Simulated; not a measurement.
The structure in question:

```
CELL_PARAMETERS angstrom
5.73669 0.00000 0.00000
0.00000 5.73669 0.00000
0.00000 0.00000 5.73669
ATOMIC_POSITIONS crystal
Sn 0.50000 0.00000 0.00000
S 0.00000 0.00000 0.00000
Sn 0.50000 0.50000 0.50000
S 0.00000 0.50000 0.50000
Sn 0.00000 0.00000 0.50000
S 0.50000 0.00000 0.50000
Sn 0.00000 0.50000 0.00000
S 0.50000 0.50000 0.00000
```

**Interpret the file: composition, symmetry and coordination.**

The structure is one of SnS. The structure has Fm-3m (No. 225) symmetry and a face-centred cubic lattice. Type of structure: rock salt (NaCl type). With Z = 4, the cell contains 4 Sn, 4 S. The polyhedra are SnS6 octahedra; they share corners and edges. The neighbours of Sn are six S in an octahedral arrangement at 2.87 Å. Around each S lie six Sn in an octahedral arrangement at 2.87 Å. The bonds build a three-dimensional framework.

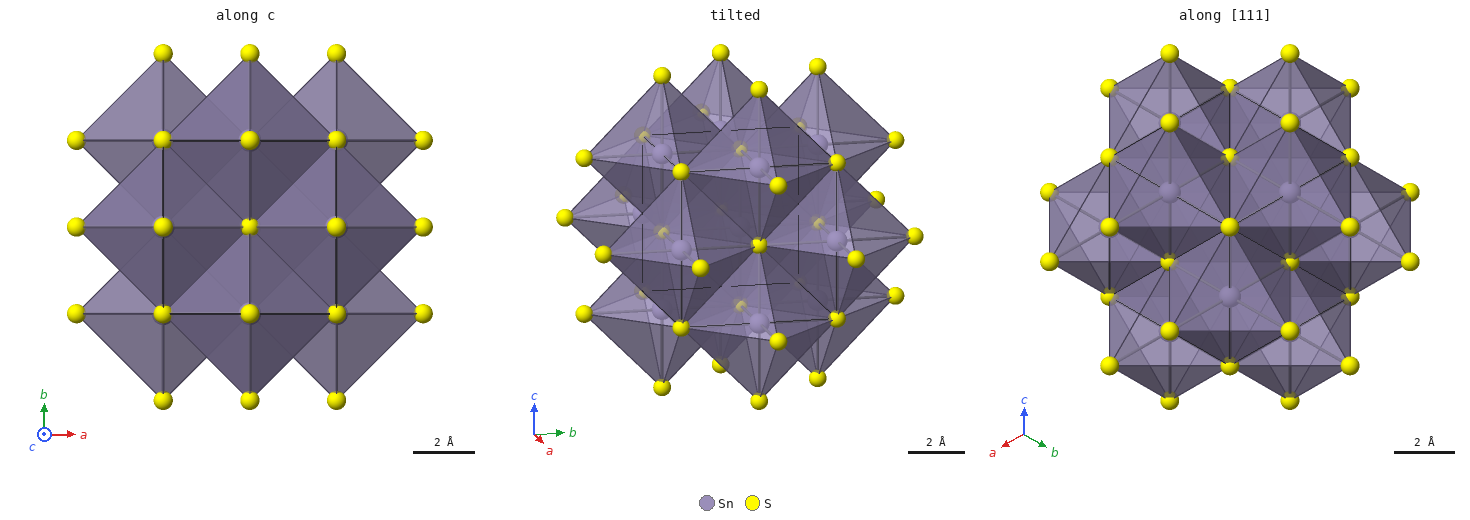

Polyhedral representation of a periodic structure, projected along the c axis, slightly off an axis and along [111]. The edges of the conventional unit cell are marked. A few atoms beyond the faces are included.

The cell started as a structure as deposited in the Crystallography Open Database. It was relaxed with DFT PBE+D3(BJ), scalar-relativistic, plane waves, PAW under a constraint or pressure on the cell, so some stress remains.

Cost: the PBE+D3(BJ) cell relaxation behind this (2 atoms in its input) took 5.1 s of wall time on one thread of Intel Xeon at 2.7 GHz, with a peak memory of 0.34 GiB. The command was `dft run input.yaml --threads 1 --pin off --max-ram 3072MiB --backend cpu --events-out ev --progress --plain --runs-dir out`. The host was shared, so the time is rough. The program was a development build.
